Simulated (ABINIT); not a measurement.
# Geometry relaxation, with input and output: P (part 4 of 4)

The same run, continued: P (R-3m, 2 atoms in the cell); Kohn-Sham DFT of a periodic cell, PBEsol, PseudoDojo NC SR PBEsol v0.4.1 standard, no spin polarisation (ABINIT 10.8.3); cutoff 598.65 eV, 7×7×7 k-mesh, fermi-dirac of 0.05 eV. The structure derives from a Materials Project entry.

Geometry of the input (Å; fractional positions):
```
1.7257  0.9963  3.1297
-1.7257  0.9963  3.1297
0.0000  -1.9927  3.1297
P  0.7729  0.7729  0.7729
P  0.2271  0.2271  0.2271
```

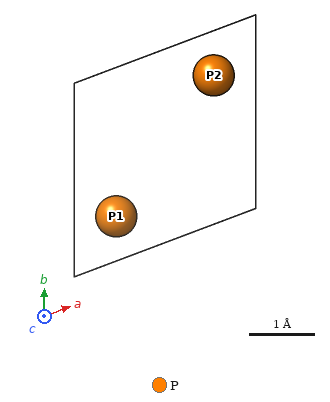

*The geometry at step 5 of the log (ball-and-stick view of the reduced cell, along the c axis; atoms are numbered from 1 in the order of the input).*

**The program's output, continued**
```
--- !ResultsGS
iteration_state: {dtset: 1, itime: 9, icycle: 1, }
comment   : Summary of ground state results
lattice_vectors:
- [  3.2490637,   1.8758478,   5.6273551, ]
- [ -3.2490637,   1.8758478,   5.6273551, ]
- [  0.0000000,  -3.7516957,   5.6273551, ]
lattice_lengths: [   6.76331,    6.76331,    6.76331, ]
lattice_angles: [ 57.422,  57.422,  57.422, ] # degrees, (23, 13, 12)
lattice_volume:   2.0578391E+02
convergence: {deltae:  1.208E-13, res2:  1.200E-13, residm:  1.002E-09, diffor: null, }
etotal    :  -1.38454127E+01
entropy   :   0.00000000E+00
fermie    :   3.28383973E-01
cartesian_stress_tensor: # hartree/bohr^3
- [ -7.31029973E-07,   0.00000000E+00,   0.00000000E+00, ]
- [  0.00000000E+00,  -7.31029981E-07,  -3.67735634E-14, ]
- [  0.00000000E+00,  -3.67735634E-14,   7.05324884E-07, ]
pressure_GPa:   7.4213E-03
xred      :
- [  7.6804E-01,   7.6804E-01,   7.6804E-01,  P]
- [  2.3196E-01,   2.3196E-01,   2.3196E-01,  P]
cartesian_forces: # hartree/bohr
- [ -1.76224562E-21,  -1.03784790E-20,  -3.39694693E-05, ]
- [  1.76224562E-21,   1.03784790E-20,   3.39694693E-05, ]
force_length_stats: {min:   3.39694693E-05, max:   3.39694693E-05, mean:   3.39694693E-05, }
...

 Integrated electronic density in atomic spheres:
 ------------------------------------------------
 Atom  Sphere_radius  Integrated_density
    1        2.00000          2.74404980
    2        2.00000          2.74404980

---OUTPUT-----------------------------------------------------------------------

 Cartesian coordinates (xcart) [bohr]
 -8.52529349839997E-16  1.38097733961107E-10  1.29661045086775E+01
 -6.33007007631813E-17  4.17077629664157E-11  3.91596078545968E+00
 Reduced coordinates (xred)
  7.68040182452106E-01  7.68040182452106E-01  7.68040182452106E-01
  2.31959817547894E-01  2.31959817547894E-01  2.31959817547893E-01
 Cartesian forces (fcart) [Ha/bohr]; max,rms= 3.39695E-05 1.96123E-05 (free atoms)
 -1.76224561665917E-21 -1.03784789730950E-20 -3.39694692762858E-05
  1.76224561665917E-21  1.03784789730950E-20  3.39694692762858E-05
 Gradient of E wrt nuclear positions in reduced coordinates (gred)
  1.91158266109814E-04  1.91158266109814E-04  1.91158266109814E-04
 -1.91158266109814E-04 -1.91158266109814E-04 -1.91158266109814E-04
 Scale of Primitive Cell (acell) [bohr]
  6.76330878555467E+00  6.76330878555468E+00  6.76330878550645E+00
 Real space primitive translations (rprimd) [bohr]
  3.24906374926235E+00  1.87584783031279E+00  5.62735509804572E+00
 -3.24906374926235E+00  1.87584783031279E+00  5.62735509804572E+00
  0.00000000000000E+00 -3.75169566044578E+00  5.62735509804572E+00
 Unitary Cell Volume (ucvol) [Bohr^3]=  2.05783907365096E+02
 Angles (23,13,12)= [degrees]
  5.74224842856668E+01  5.74224842856668E+01  5.74224842853934E+01
 Lengths [Bohr]
  6.76330878555467E+00  6.76330878555468E+00  6.76330878550645E+00
 Stress tensor in cartesian coordinates (strten) [Ha/bohr^3]
 -7.31029973365278E-07  0.00000000000000E+00  0.00000000000000E+00
  0.00000000000000E+00 -7.31029980655887E-07 -3.67735634295354E-14
  0.00000000000000E+00 -3.67735634295354E-14  7.05324883694316E-07
 Total energy (etotal) [Ha]= -1.38454127467042E+01

 Difference of energy with previous step (new-old):
           Absolute (Ha)=-1.48039E-06
           Relative     =-1.06922E-07

--- Iteration: (10/50) Internal Cycle: (1/1)
--------------------------------------------------------------------------------

---SELF-CONSISTENT-FIELD CONVERGENCE--------------------------------------------

--- !BeginCycle
iteration_state: {dtset: 1, itime: 10, icycle: 1, }
solver: {iscf: 7, nstep: 80, nline: 4, wfoptalg: 0, }
tolerances: {tolvrs: 1.00E-12, }
...

     iter   Etot(hartree)      deltaE(h)  residm     vres2
 ETOT  1  -13.845412038133    -1.385E+01 1.176E-04 4.900E-03
 ETOT  2  -13.845412950367    -9.122E-07 4.907E-07 1.222E-04
 ETOT  3  -13.845412975843    -2.548E-08 7.535E-09 3.843E-06
 ETOT  4  -13.845412976359    -5.159E-10 4.536E-09 3.904E-08
 ETOT  5  -13.845412976363    -3.299E-12 1.561E-09 2.518E-10
 ETOT  6  -13.845412976363    -3.908E-14 1.026E-09 2.932E-12
 ETOT  7  -13.845412976363     7.816E-14 3.702E-10 4.283E-14

 At SCF step    7       vres2   =  4.28E-14 < tolvrs=  1.00E-12 =>converged.

 Cartesian components of stress tensor (hartree/bohr^3)
  sigma(1 1)= -1.64834595E-07  sigma(3 2)= -3.68667914E-14
  sigma(2 2)= -1.64834602E-07  sigma(3 1)=  0.00000000E+00
  sigma(3 3)= -2.95522613E-07  sigma(2 1)=  0.00000000E+00

--- !ResultsGS
iteration_state: {dtset: 1, itime: 10, icycle: 1, }
comment   : Summary of ground state results
lattice_vectors:
- [  3.2498086,   1.8762779,   5.6181800, ]
- [ -3.2498086,   1.8762779,   5.6181800, ]
- [  0.0000000,  -3.7525558,   5.6181800, ]
lattice_lengths: [   6.75615,    6.75615,    6.75615, ]
lattice_angles: [ 57.503,  57.503,  57.503, ] # degrees, (23, 13, 12)
lattice_volume:   2.0554260E+02
convergence: {deltae:  7.816E-14, res2:  4.283E-14, residm:  3.702E-10, diffor: null, }
etotal    :  -1.38454130E+01
entropy   :   0.00000000E+00
fermie    :   3.28578801E-01
cartesian_stress_tensor: # hartree/bohr^3
- [ -1.64834595E-07,   0.00000000E+00,   0.00000000E+00, ]
- [  0.00000000E+00,  -1.64834602E-07,  -3.68667914E-14, ]
- [  0.00000000E+00,  -3.68667914E-14,  -2.95522613E-07, ]
pressure_GPa:   6.1313E-03
xred      :
- [  7.6788E-01,   7.6788E-01,   7.6788E-01,  P]
- [  2.3212E-01,   2.3212E-01,   2.3212E-01,  P]
cartesian_forces: # hartree/bohr
- [ -1.67494872E-21,   7.39652896E-22,  -4.65025239E-06, ]
- [  1.67494872E-21,  -7.39652896E-22,   4.65025239E-06, ]
force_length_stats: {min:   4.65025239E-06, max:   4.65025239E-06, mean:   4.65025239E-06, }
...

 Integrated electronic density in atomic spheres:
 ------------------------------------------------
 Atom  Sphere_radius  Integrated_density
    1        2.00000          2.74434009
    2        2.00000          2.74434009

---OUTPUT-----------------------------------------------------------------------

 Cartesian coordinates (xcart) [bohr]
 -1.46061637020768E-15  1.37847135673545E-10  1.29422013581978E+01
 -6.58765530298101E-17  4.16666015349361E-11  3.91233875129926E+00
 Reduced coordinates (xred)
  7.67876268003612E-01  7.67876268003613E-01  7.67876268003612E-01
  2.32123731996387E-01  2.32123731996387E-01  2.32123731996388E-01
 Cartesian forces (fcart) [Ha/bohr]; max,rms= 4.65025E-06 2.68482E-06 (free atoms)
 -1.67494872450964E-21  7.39652896149272E-22 -4.65025238789163E-06
  1.67494872450964E-21 -7.39652896149272E-22  4.65025238789163E-06
 Gradient of E wrt nuclear positions in reduced coordinates (gred)
  2.61259551303346E-05  2.61259551303346E-05  2.61259551303346E-05
 -2.61259551303346E-05 -2.61259551303346E-05 -2.61259551303346E-05
 Scale of Primitive Cell (acell) [bohr]
  6.75615436866031E+00  6.75615436866031E+00  6.75615436861210E+00
 Real space primitive translations (rprimd) [bohr]
  3.24980864018404E+00  1.87627789328684E+00  5.61818003649901E+00
 -3.24980864018404E+00  1.87627789328684E+00  5.61818003649901E+00
  0.00000000000000E+00 -3.75255578639417E+00  5.61818003649901E+00
 Unitary Cell Volume (ucvol) [Bohr^3]=  2.05542603502240E+02
 Angles (23,13,12)= [degrees]
  5.75033713933409E+01  5.75033713933409E+01  5.75033713930668E+01
 Lengths [Bohr]
  6.75615436866031E+00  6.75615436866031E+00  6.75615436861210E+00
 Stress tensor in cartesian coordinates (strten) [Ha/bohr^3]
 -1.64834594701489E-07  0.00000000000000E+00  0.00000000000000E+00
  0.00000000000000E+00 -1.64834602008578E-07 -3.68667914202569E-14
  0.00000000000000E+00 -3.68667914202569E-14 -2.95522612835369E-07
 Total energy (etotal) [Ha]= -1.38454129763625E+01

 Difference of energy with previous step (new-old):
           Absolute (Ha)=-2.29658E-07
           Relative     =-1.65873E-08

--- Iteration: (11/50) Internal Cycle: (1/1)
--------------------------------------------------------------------------------

---SELF-CONSISTENT-FIELD CONVERGENCE--------------------------------------------

--- !BeginCycle
iteration_state: {dtset: 1, itime: 11, icycle: 1, }
solver: {iscf: 7, nstep: 80, nline: 4, wfoptalg: 0, }
tolerances: {tolvrs: 1.00E-12, }
...

     iter   Etot(hartree)      deltaE(h)  residm     vres2
 ETOT  1  -13.845412970372    -1.385E+01 1.366E-09 5.235E-05
 ETOT  2  -13.845412980021    -9.649E-09 6.745E-11 1.318E-06
 ETOT  3  -13.845412980294    -2.733E-10 1.651E-11 4.383E-08
 ETOT  4  -13.845412980300    -5.803E-12 2.113E-11 4.526E-10
 ETOT  5  -13.845412980300     1.776E-14 1.680E-12 2.944E-12
 ETOT  6  -13.845412980300    -1.528E-13 2.445E-12 3.667E-14

 At SCF step    6       vres2   =  3.67E-14 < tolvrs=  1.00E-12 =>converged.

 Cartesian components of stress tensor (hartree/bohr^3)
  sigma(1 1)= -2.93761828E-08  sigma(3 2)= -3.68556559E-14
  sigma(2 2)= -2.93761901E-08  sigma(3 1)=  0.00000000E+00
  sigma(3 3)= -3.88969424E-08  sigma(2 1)=  0.00000000E+00

--- !ResultsGS
iteration_state: {dtset: 1, itime: 11, icycle: 1, }
comment   : Summary of ground state results
lattice_vectors:
- [  3.2497909,   1.8762677,   5.6191975, ]
- [ -3.2497909,   1.8762677,   5.6191975, ]
- [  0.0000000,  -3.7525353,   5.6191975, ]
lattice_lengths: [   6.75699,    6.75699,    6.75699, ]
lattice_angles: [ 57.495,  57.495,  57.495, ] # degrees, (23, 13, 12)
lattice_volume:   2.0557758E+02
convergence: {deltae: -1.528E-13, res2:  3.667E-14, residm:  2.445E-12, diffor: null, }
etotal    :  -1.38454130E+01
entropy   :   0.00000000E+00
fermie    :   3.28537002E-01
cartesian_stress_tensor: # hartree/bohr^3
- [ -2.93761828E-08,   0.00000000E+00,   0.00000000E+00, ]
- [  0.00000000E+00,  -2.93761901E-08,  -3.68556559E-14, ]
- [  0.00000000E+00,  -3.68556559E-14,  -3.88969424E-08, ]
pressure_GPa:   9.5765E-04
xred      :
- [  7.6789E-01,   7.6789E-01,   7.6789E-01,  P]
- [  2.3211E-01,   2.3211E-01,   2.3211E-01,  P]
cartesian_forces: # hartree/bohr
- [  3.21265317E-22,   4.24958622E-23,  -2.66768219E-06, ]
- [ -3.21265317E-22,  -4.24958622E-23,   2.66768219E-06, ]
force_length_stats: {min:   2.66768219E-06, max:   2.66768219E-06, mean:   2.66768219E-06, }
...

 Integrated electronic density in atomic spheres:
 ------------------------------------------------
 Atom  Sphere_radius  Integrated_density
    1        2.00000          2.74460307
    2        2.00000          2.74460307

---OUTPUT-----------------------------------------------------------------------

 Cartesian coordinates (xcart) [bohr]
 -1.25949139798708E-15  1.37873672305846E-10  1.29448238933399E+01
 -1.55973313684046E-16  4.16712690381524E-11  3.91276850137797E+00
 Reduced coordinates (xred)
  7.67892804039799E-01  7.67892804039799E-01  7.67892804039798E-01
  2.32107195960201E-01  2.32107195960201E-01  2.32107195960202E-01
 Cartesian forces (fcart) [Ha/bohr]; max,rms= 2.66768E-06 1.54019E-06 (free atoms)
  3.21265316841610E-22  4.24958622165428E-23 -2.66768218551152E-06
 -3.21265316841610E-22 -4.24958622165428E-23  2.66768218551152E-06
 Gradient of E wrt nuclear positions in reduced coordinates (gred)
  1.49902329740011E-05  1.49902329740011E-05  1.49902329740011E-05
 -1.49902329740011E-05 -1.49902329740011E-05 -1.49902329740011E-05
 Scale of Primitive Cell (acell) [bohr]
  6.75698907281443E+00  6.75698907281443E+00  6.75698907276622E+00
 Real space primitive translations (rprimd) [bohr]
  3.24979089869211E+00  1.87626765023172E+00  5.61919746490595E+00
 -3.24979089869212E+00  1.87626765023172E+00  5.61919746490595E+00
  0.00000000000000E+00 -3.75253530028389E+00  5.61919746490595E+00
 Unitary Cell Volume (ucvol) [Bohr^3]=  2.05577581775842E+02
 Angles (23,13,12)= [degrees]
  5.74952617264448E+01  5.74952617264448E+01  5.74952617261708E+01
 Lengths [Bohr]
  6.75698907281443E+00  6.75698907281443E+00  6.75698907276622E+00
 Stress tensor in cartesian coordinates (strten) [Ha/bohr^3]
 -2.93761827541324E-08  0.00000000000000E+00  0.00000000000000E+00
  0.00000000000000E+00 -2.93761900616550E-08 -3.68556558807617E-14
  0.00000000000000E+00 -3.68556558807617E-14 -3.88969423523698E-08
 Total energy (etotal) [Ha]= -1.38454129803002E+01

 Difference of energy with previous step (new-old):
           Absolute (Ha)=-3.93762E-09
           Relative     =-2.84399E-10

 At Broyd/MD step  11, gradients are converged :
  max grad (force/stress) = 3.8897E-06 < tolmxf= 2.0000E-05 ha/bohr (free atoms)

================================================================================

 ----iterations are completed or convergence reached----

 Mean square residual over all n,k,spin=   86.438E-16; max=  24.447E-13
 reduced coordinates (array xred) for    2 atoms
       0.767892804040      0.767892804040      0.767892804040
       0.232107195960      0.232107195960      0.232107195960
 rms dE/dt=  1.4990E-05; max dE/dt=  1.4990E-05; dE/dt below (all hartree)
    1       0.000014990233      0.000014990233      0.000014990233
    2      -0.000014990233     -0.000014990233     -0.000014990233

 cartesian coordinates (angstrom) at end:
    1     -0.00000000000000     0.00000000007296     6.85010579886092
    2     -0.00000000000000     0.00000000002205     2.07054792106362

 cartesian forces (hartree/bohr) at end:
    1      0.00000000000000     0.00000000000000    -0.00000266768219
    2     -0.00000000000000    -0.00000000000000     0.00000266768219
 frms,max,avg= 1.5401870E-06 2.6676822E-06   0.000E+00  0.000E+00  0.000E+00 h/b

 cartesian forces (eV/Angstrom) at end:
    1      0.00000000000000     0.00000000000000    -0.00013717773344
    2     -0.00000000000000    -0.00000000000000     0.00013717773344
 frms,max,avg= 7.9199601E-05 1.3717773E-04   0.000E+00  0.000E+00  0.000E+00 e/A
 length scales=  6.756989072814  6.756989072814  6.756989072766 bohr
              =  3.575644629228  3.575644629228  3.575644629203 angstroms
 Fermi (or HOMO) energy (hartree) =   0.32854   Average Vxc (hartree)=  -0.40695
 Eigenvalues (hartree) for nkpt=  44  k points:
 kpt#   1, nband=  9, wtk=  0.00292, kpt=  0.0000  0.0000  0.0000 (reduced coord)
  -0.29036    0.22050    0.22506    0.22506    0.22619    0.39857    0.44092    0.44092
   0.52676
      occupation numbers for kpt#   1
   2.00000    2.00000    2.00000    2.00000    2.00000    0.00000    0.00000    0.00000
   0.00000
 prteigrs : prtvol=0 or 1, do not print more k-points.

--- !EnergyTerms
iteration_state     : {dtset: 1, itime: 11, icycle: 1, }
comment             : Components of total free energy in Hartree
kinetic             :  5.10430994589180E+00
hartree             :  5.14458346687283E-01
xc                  : -4.12620818286365E+00
Ewald energy        : -1.50427553906092E+01
psp_core            :  7.11381958814743E-01
local_psp           : -3.08585286392262E+00
non_local_psp       :  2.07942194706737E+00
internal            : -1.38452442389343E+01
'-kT*entropy'       : -1.68741365866521E-04
total_energy        : -1.38454129803002E+01
total_energy_eV     : -3.76752880342066E+02
band_energy         :  6.05990837364433E-01
...

 rms coord change=  5.0269E-03   atom, delta coord (reduced):
     1       -0.005026945960     -0.005026945960     -0.005026945960
     2        0.005026945960      0.005026945960      0.005026945960

 Cartesian components of stress tensor (hartree/bohr^3)
  sigma(1 1)= -2.93761828E-08  sigma(3 2)= -3.68556559E-14
  sigma(2 2)= -2.93761901E-08  sigma(3 1)=  0.00000000E+00
  sigma(3 3)= -3.88969424E-08  sigma(2 1)=  0.00000000E+00

-Cartesian components of stress tensor (GPa)         [Pressure=  9.5765E-04 GPa]
- sigma(1 1)= -8.64277136E-04  sigma(3 2)= -1.08433083E-09
- sigma(2 2)= -8.64277351E-04  sigma(3 1)=  0.00000000E+00
- sigma(3 3)= -1.14438755E-03  sigma(2 1)=  0.00000000E+00

== END DATASET(S) ==============================================================
================================================================================

 -outvars: echo values of variables after computation  --------
            acell      6.7569890728E+00  6.7569890728E+00  6.7569890728E+00 Bohr
           etotal     -1.3845412980E+01
            fcart      3.2126531684E-22  4.2495862217E-23 -2.6676821855E-06
                      -3.2126531684E-22 -4.2495862217E-23  2.6676821855E-06
            rprim      4.8095251652E-01  2.7767806489E-01  8.3161263165E-01
                      -4.8095251652E-01  2.7767806489E-01  8.3161263165E-01
                       0.0000000000E+00 -5.5535612976E-01  8.3161263166E-01
           strten     -2.9376182754E-08 -2.9376190062E-08 -3.8896942352E-08
                      -3.6855655881E-14  0.0000000000E+00  0.0000000000E+00
           xangst     -6.6649414469E-16  7.2959605318E-11  6.8501057989E+00
                      -8.2537523055E-17  2.2051485909E-11  2.0705479211E+00
             xred      7.6789280404E-01  7.6789280404E-01  7.6789280404E-01
                       2.3210719596E-01  2.3210719596E-01  2.3210719596E-01
 Calculation completed.
```

**Trajectory as extended XYZ (Å, eV, eV/Å), 11 frames, from step=0 to step=10**
```
2
Lattice="1.7257 0.9963 3.1297 -1.7257 0.9963 3.1297 0.0000 -1.9927 3.1297" Properties=species:S:1:pos:R:3:forces:R:3 step=0 energy=-376.72680
P     0.0000    0.0000    7.2570    0.0000   0.0000  -0.2331
P     0.0000    0.0000    2.1321    0.0000   0.0000   0.2331
2
Lattice="1.7234 0.9950 3.1192 -1.7234 0.9950 3.1192 0.0000 -1.9900 3.1192" Properties=species:S:1:pos:R:3:forces:R:3 step=1 energy=-376.73066
P     0.0000    0.0000    7.2302    0.0000   0.0000  -0.2364
P     0.0000    0.0000    2.1273    0.0000   0.0000   0.2364
2
Lattice="1.7027 0.9830 3.0081 -1.7027 0.9830 3.0081 0.0000 -1.9661 3.0081" Properties=species:S:1:pos:R:3:forces:R:3 step=2 energy=-376.74698
P     0.0000    0.0000    6.9456    0.0000   0.0000  -0.1436
P     0.0000    0.0000    2.0787    0.0000   0.0000   0.1436
2
Lattice="1.7086 0.9865 3.0228 -1.7086 0.9865 3.0228 0.0000 -1.9729 3.0228" Properties=species:S:1:pos:R:3:forces:R:3 step=3 energy=-376.74948
P     0.0000    0.0000    6.9818    0.0000   0.0000  -0.1248
P     0.0000    0.0000    2.0865    0.0000   0.0000   0.1248
2
Lattice="1.7144 0.9898 3.0212 -1.7144 0.9898 3.0212 0.0000 -1.9796 3.0212" Properties=species:S:1:pos:R:3:forces:R:3 step=4 energy=-376.75143
P     0.0000    0.0000    6.9753    0.0000   0.0000  -0.0672
P     0.0000    0.0000    2.0882    0.0000   0.0000   0.0672
2
Lattice="1.7179 0.9918 3.0075 -1.7179 0.9918 3.0075 0.0000 -1.9836 3.0075" Properties=species:S:1:pos:R:3:forces:R:3 step=5 energy=-376.75245
P     0.0000    0.0000    6.9384    0.0000   0.0000  -0.0146
P     0.0000    0.0000    2.0841    0.0000   0.0000   0.0146
2
Lattice="1.7186 0.9922 2.9959 -1.7186 0.9922 2.9959 0.0000 -1.9844 2.9959" Properties=species:S:1:pos:R:3:forces:R:3 step=6 energy=-376.75273
P     0.0000    0.0000    6.9082    0.0000   0.0000  -0.0027
P     0.0000    0.0000    2.0796    0.0000   0.0000   0.0027
2
Lattice="1.7189 0.9924 2.9862 -1.7189 0.9924 2.9862 0.0000 -1.9848 2.9862" Properties=species:S:1:pos:R:3:forces:R:3 step=7 energy=-376.75283
P     0.0000    0.0000    6.8830    0.0000   0.0000  -0.0020
P     0.0000    0.0000    2.0756    0.0000   0.0000   0.0020
2
Lattice="1.7193 0.9927 2.9779 -1.7193 0.9927 2.9779 0.0000 -1.9853 2.9779" Properties=species:S:1:pos:R:3:forces:R:3 step=8 energy=-376.75287
P     0.0000    0.0000    6.8614    0.0000   0.0000  -0.0017
P     0.0000    0.0000    2.0722    0.0000   0.0000   0.0017
2
Lattice="1.7197 0.9929 2.9730 -1.7197 0.9929 2.9730 0.0000 -1.9858 2.9730" Properties=species:S:1:pos:R:3:forces:R:3 step=9 energy=-376.75288
P     0.0000    0.0000    6.8487    0.0000   0.0000  -0.0002
P     0.0000    0.0000    2.0703    0.0000   0.0000   0.0002
2
Lattice="1.7197 0.9929 2.9736 -1.7197 0.9929 2.9736 0.0000 -1.9858 2.9736" Properties=species:S:1:pos:R:3:forces:R:3 step=10 energy=-376.75288
P     0.0000    0.0000    6.8501    0.0000   0.0000  -0.0001
P     0.0000    0.0000    2.0705    0.0000   0.0000   0.0001
```

**Key numbers**

```tsv
quantity	value
outcome	converged
space group (tolerance 0.01 Å)	R-3m (166)
electrons treated	10
free energy	−376.7529 eV
Fermi energy	8.940 eV
gap on the k-point mesh	none (metallic)
pressure	0.00 GPa
final volume	30.46 Å³
largest force (length of the vector) at the end	under 0.001 eV/Å
final cell	a = 3.576 Å, b = 3.576 Å, c = 3.576 Å, α = 57.50°, β = 57.50°, γ = 57.50°
hardware	1 thread of Intel Xeon @ 2.90GHz (Ice Lake), 32 GiB of memory available, shared host
wall time	2.3 min
peak memory	0.07 GiB
```
